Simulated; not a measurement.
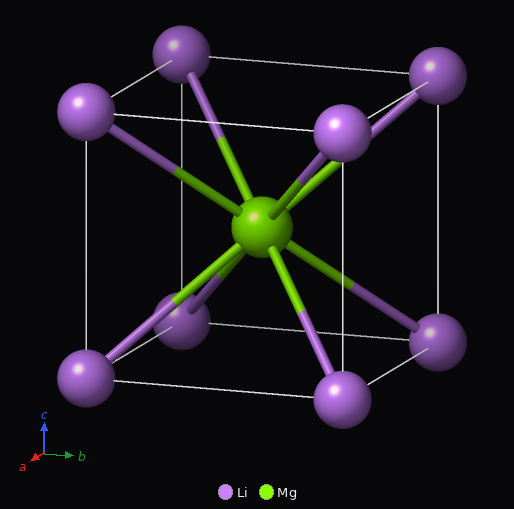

Crystal structure, ball-and-stick style, seen slightly off an axis. The conventional unit cell is outlined; an atom on or near a face, edge or corner is repeated at each equivalent position.

The composition is LiMg.

To which structure type does it belong?

Answer. Caesium chloride (CsCl, B2) type.

What is the coordination of Mg?

Answer. Eight Li in a cubic arrangement.

How far does the bonding extend?

Answer. The bonds build a three-dimensional framework.

Starting structure: a structure listed in the Materials Project. The cell was then strained or its atoms displaced on purpose. The program was used for an electronic-structure calculation on it.

The PBE single point behind this (2 atoms in its input) took 2.2 s of wall time on one thread (processor not recorded). The program was a development build.
